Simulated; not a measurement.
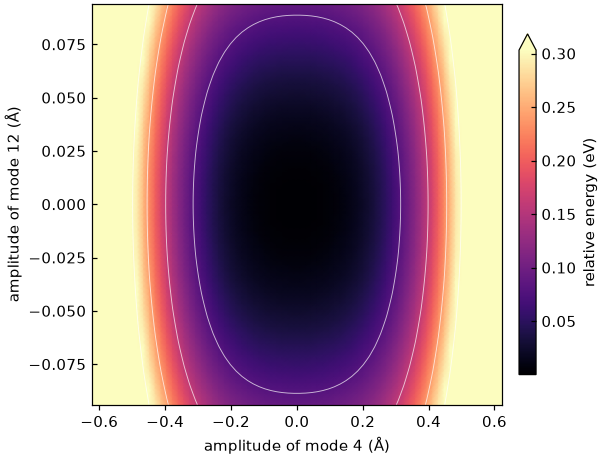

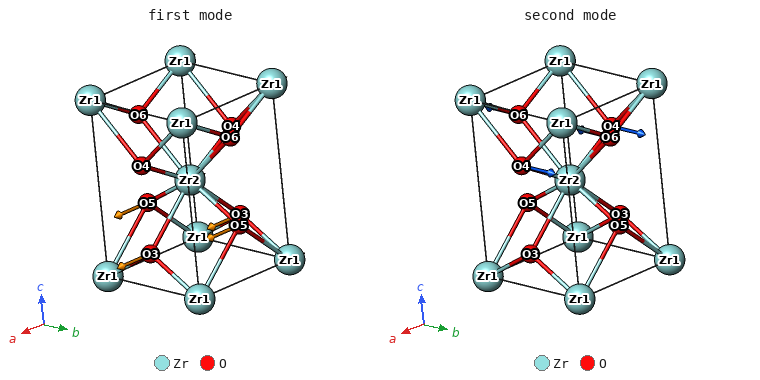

Energy landscape of ZrO2 (P4_2/nmc, No. 137; 6 atoms in the cell). The energy is mapped over two normal modes frozen in (zone-centre modes of the 6-atom cell of this scan). The first coordinate is: amplitude of mode 4 (73 cm⁻¹), largest displacement; the second: amplitude of mode 12 (411 cm⁻¹), largest displacement. Nothing is relaxed (the cell and all other modes fixed). The scan uses an 11 × 11 grid; 36 points were computed and 85 follow by symmetry. Points are written as (first, second). Energies are in eV per cell, from the lowest grid point. Theory: DFT PBE, scalar-relativistic, plane waves, PAW. Settings: cutoff 520 eV, k-mesh 6×6×4 in the order of the run's cell vectors, gaussian smearing 0.05 eV, no spin polarisation.

Drawn: a smooth colour map with a few white contour lines, one colour for all values above the top of the scale. Between grid points the surface is interpolated. The second picture is the structure at the lowest point

Describe this landscape.

Answer. The lowest grid point is at (0.000 Å, 0.000 Å). It is the only kind of minimum in the scanned range. The highest grid point, (−0.623 Å, −0.094 Å), lies 0.73 eV above the lowest. The gap on the k-mesh is 4.1 eV at the lowest point and runs from 3.3 to 4.1 eV over the map.

The input of one point:

```yaml
crystal:
  lattice:
    - [3.6208126316, 0.0, 0.0]
    - [0.0, 3.6208126316, 0.0]
    - [0.0, 0.0, 5.28428118]
  atoms:
    - { symbol: Zr, position: [0.0, 0.0, 0.0] }
    - { symbol: Zr, position: [0.5, 0.5, 0.5] }
    - { symbol: O, position: [0.0, 0.5, 0.1925174606] }
    - { symbol: O, position: [0.0, 0.5, 0.6925174606] }
    - { symbol: O, position: [0.5, 0.0, 0.3074825394] }
    - { symbol: O, position: [0.5, 0.0, 0.8074825394] }
basis:
  ecutwfc: 520.0
kpoints:
  mp_grid: { grid: [6, 6, 4] }
hamiltonian:
  xc: pbe
  pseudopotentials: { kind: paw, paw: { folder: soft_1 } }
scf:
  occupations: { method: gaussian, width: 0.05 }
output:
  forces: true
  stress: true
  eigenvalues: true
```

Each point was launched as `dft run input.yaml --threads 2 --pin off --max-ram 4096MiB --backend cpu --events-out ev --progress --plain --runs-dir out`. Time for the 36 points that were run: 8.1 min on 2 threads of Arm Neoverse N1 (shared host).
